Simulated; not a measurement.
A series of calculations on Al₇Ga₈P₁₆ and related structures

Part 1: Relaxation

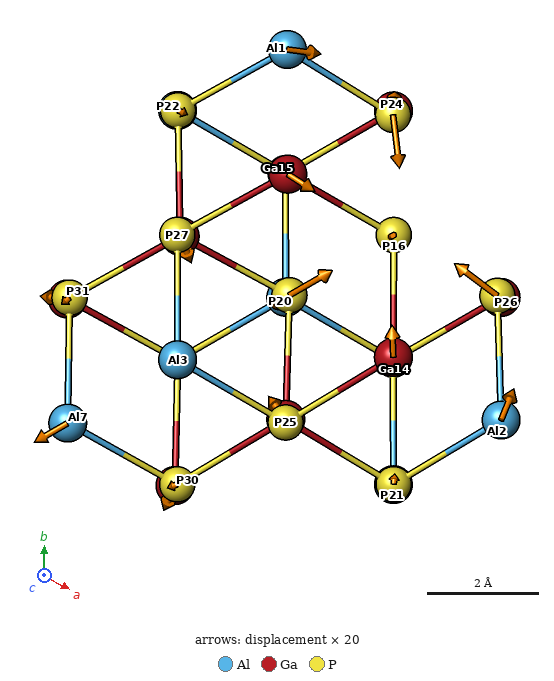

This is a relaxation of a defect cell of composition Al₇Ga₈P₁₆ (cell charge −2). The starting structure is drawn; orange arrows show the displacements, 20 times their true length.

Style: ball-and-stick. Shown: the atoms within 5.0 Å of the atom that moves most (axes of the cell of the calculation), along the c axis.

Case: Al vacancy (site c), charge -2, atoms relaxed at the host's cell.

The calculation used DFT PBE, scalar-relativistic, plane waves, PAW. Settings: plane-wave cutoff 420 eV; k-point mesh 2 × 2 × 2; occupations gaussian; smearing width 0.01 eV; mesh shifted by (0.5, 0.5, 0.5); collinear spin; atoms relaxed in a fixed cell; force threshold 0.025 eV/Å; at most 45 steps.

Question: Atoms of which element are displaced furthest, and by how much?

Answer: Phosphorus: up to 0.052 Å, against 0.036 Å for aluminium.

Question: What happened in the run?

Answer: The largest moves, 0.052 Å, are those of P atoms. Largest moves by element: P 0.052 Å, Al 0.036 Å, Ga 0.031 Å. The lattice vectors keep their values. Near-neighbour distances that change, for instance: Ga–P 2.400 → 2.416 Å, Al–P 2.391 → 2.404 Å, Ga–P 2.365 → 2.357 Å, Al–P 2.363 → 2.356 Å. Among the angles between lasting bonds that change: P–Ga–P 112.2° → 114.5°, P–Al–P 112.3° → 114.7°. Over 2 geometry steps the energy falls by 51.8 meV per cell of the calculation. Largest force component: 0.21 eV/Å at the start, 0.0096 eV/Å at the end. Cost: 79 s on 4 threads of Intel(R) Xeon(R) Platinum 8375C CPU @ 2.90GHz (Ice Lake), on a shared host, peak memory 2.1 GiB.

Limits of the set-up: the cell is charged, on a uniform background, and energies carry no finite-size correction.

Part 2: Relaxation

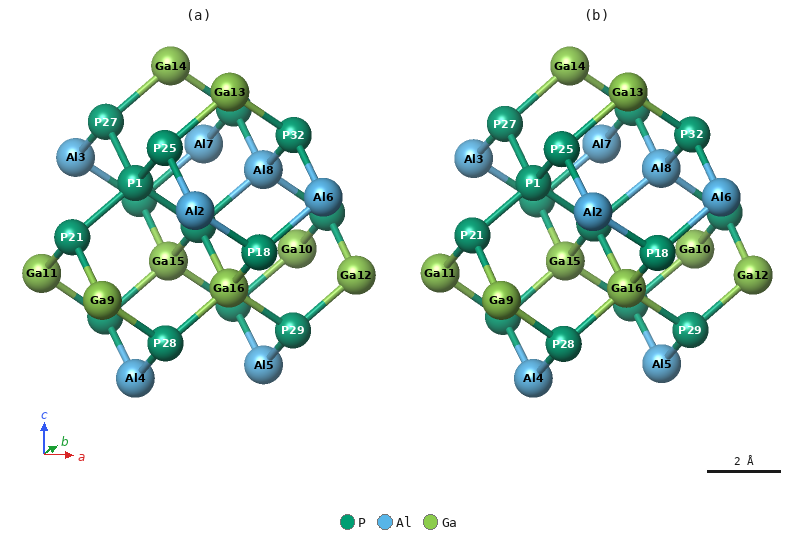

The structure of a defect cell of composition Al7Ga8P17 (cell charge +2) before (left) and after (right) a relaxation, at one scale.

A ball-and-stick model of the atoms within 5.0 Å of the atom that moves most (axes of the conventional cell (2 times the calculation's cell)), seen slightly off an axis. Lengths and directions refer to the drawn axes.

Case: P on a Al site (c), charge +2, atoms relaxed at the host's cell.

Level of theory: DFT PBE, scalar-relativistic, plane waves, PAW.

Input
```yaml
crystal:
  lattice:
    - [0.0, 7.7921502874, 5.5019999419]
    - [0.0, -7.7921502874, 5.5019999419]
    - [7.7921502874, 0.0, -5.5019999419]
  atoms:
    - { symbol: P, position: [0.75, 0.0, 0.25] }
    - { symbol: Al, position: [0.4975968142, 0.2472547821, 0.25] }
    - { symbol: Al, position: [-0.0027452179, 0.7475968142, 0.25] }
    - { symbol: Al, position: [0.25, 0.5, 0.25] }
    - { symbol: Al, position: [0.5027452179, 0.7527452179, 0.7503420322] }
    - { symbol: Al, position: [0.75, 0.5, 0.75] }
    - { symbol: Al, position: [0.25, 0.0, 0.75] }
    - { symbol: Al, position: [0.0024031858, 0.2524031858, 0.7496579678] }
    - { symbol: Ga, position: [0.2495794421, 0.7528148441, 0.0027685176] }
    - { symbol: Ga, position: [-0.0028148441, -4.63266e-05, -0.0032354021] }
    - { symbol: Ga, position: [0.5028148441, 0.4995794421, 0.0027685176] }
    - { symbol: Ga, position: [0.7499536734, 0.2471851559, -0.0032354021] }
    - { symbol: Ga, position: [0.0031890755, 0.5004205579, 0.5032354021] }
    - { symbol: Ga, position: [0.2504205579, 0.2531890755, 0.5032354021] }
    - { symbol: Ga, position: [0.7500463266, 0.7468109245, 0.4972314824] }
    - { symbol: Ga, position: [0.4968109245, 4.63266e-05, 0.4972314824] }
    - { symbol: P, position: [0.7498775587, -0.0001224413, 0.4961615785] }
    - { symbol: P, position: [0.4992743348, 0.2505220651, 0.4997955878] }
    - { symbol: P, position: [0.0005220651, 0.7492743348, 0.4997955878] }
    - { symbol: P, position: [0.2519225669, 0.5019225669, 0.5015813594] }
    - { symbol: P, position: [0.5037159802, 0.7537159802, 0.0038384215] }
    - { symbol: P, position: [0.7507264773, 0.499478747, 0.0002044122] }
    - { symbol: P, position: [0.249478747, 0.0007264773, 0.0002044122] }
    - { symbol: P, position: [0.0003412075, 0.2503412075, -0.0015813594] }
    - { symbol: P, position: [0.7501224413, 0.2462840198, 0.25] }
    - { symbol: P, position: [0.4996587925, 0.4980774331, 0.25] }
    - { symbol: P, position: [0.9962840198, 1.0001224413, 0.25] }
    - { symbol: P, position: [0.2480774331, 0.7496587925, 0.25] }
    - { symbol: P, position: [0.4994779349, 0.9992735227, 0.7487522697] }
    - { symbol: P, position: [0.7492735227, 0.7494779349, 0.7487522697] }
    - { symbol: P, position: [0.250521253, 0.2507256652, 0.7512477303] }
    - { symbol: P, position: [1.0007256652, 0.500521253, 0.7512477303] }
  host:
    lattice:
      - [3.8960751437, 0.0, 0.0]
      - [0.0, 3.8960751437, 0.0]
      - [0.0, 0.0, 5.5019999419]
    atoms:
      - { symbol: Al, position: [0.5, 0.5, 0.5] }
      - { symbol: Ga, position: [0.0, 0.0, 0.0] }
      - { symbol: P, position: [0.0, 0.5, 0.2511565534] }
      - { symbol: P, position: [0.5, 0.0, 0.7488434466] }
total_charge: 2
basis:
  ecutwfc: 420
  xc_grid: 2
kpoints:
  mp_grid: { grid: [2, 2, 2], shift: [0.5, 0.5, 0.5] }
hamiltonian:
  xc: pbe
scf:
  occupations: { method: gaussian, width: 0.01 }
output:
  forces: true
  stress: false
  eigenvalues: true
  charged_corrections:
    defect_position: [0.75, 0.0, 0.25]
    epsilon: [[11.5754, 0.0, 0.0], [0.0, 11.5754, 0.0], [0.0, 0.0, 11.6347]]
relax:
  adjacent_minimum: "off"
  f_tol: 0.025
  max_steps: 45
```

Run as
```bash
dft run input.yaml --threads 4 --pin off --max-ram 10240MiB --backend cpu --events-out ev --progress --plain --runs-dir out
```

### Summarise the run.

The energy falls by 0.166 eV per cell of the calculation in 3 geometry steps. Largest force component: 0.64 eV/Å at the start, 0.011 eV/Å at the end. The largest moves, 0.080 Å, are those of P17, P21, P25 and P27. P17 goes along [−1 −1 1]. Largest moves by element: P 0.080 Å, Al 0.033 Å, Ga 0.033 Å. The lattice vectors keep their values. Among the contacts that change: P1–P17 2.349 → 2.269 Å, Ga11–P21 2.418 → 2.462 Å, Al2–P25 2.412 → 2.455 Å, Ga10–P24 2.373 → 2.361 Å.

Limits of the set-up: the cell is charged, on a uniform background, and energies carry no finite-size correction.

Part 3: Defect

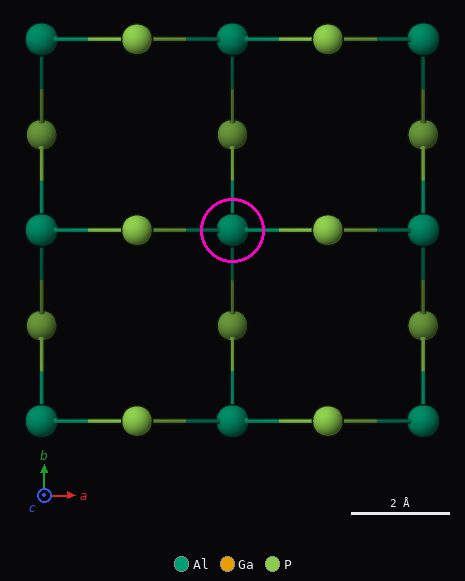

Perfect AlGaP2. A ball-and-stick model of the atoms within 6.0 Å of one point, in a slice 3.4 Å thick across the line of sight, seen along the c axis.

The calculation used DFT PBE, scalar-relativistic, plane waves, PAW. Set-up: plane-wave cutoff 420 eV; k-point mesh 2 × 2 × 2; occupations gaussian; smearing width 0.01 eV; mesh shifted by (0.5, 0.5, 0.5); no spin polarisation. The cell is small and the k-mesh coarse, so the numbers are rough. The axes drawn are those of the host's conventional cell.

An aluminium atom is replaced by phosphorus at the ringed place, in charge state 0. The supercell has 32 sites, and the atoms are relaxed at the host's cell.

Question: Predict the relaxed surroundings of the defect.

Answer: In the host the Al atom has 4 P at 2.38 Å; the P atom ends with 4 P at 2.43 Å. Of the host's atoms, a phosphorus atom moves furthest from its site, by 0.05 Å. Relaxing the atoms from the host's sites lowers the energy by 0.04 eV. At a tolerance of 0.02 Å the relaxed supercell has space group I-42m.

The relaxed defect, seen from the same direction:

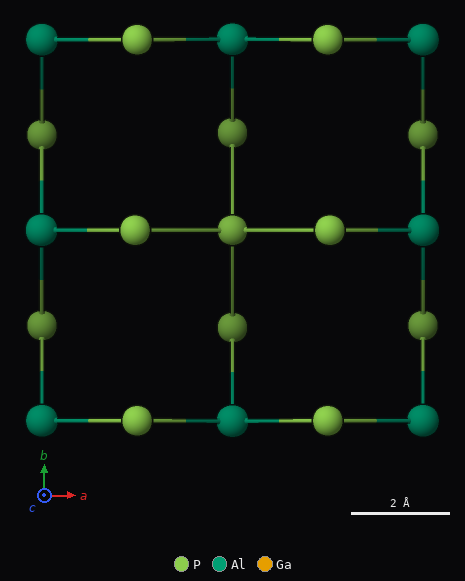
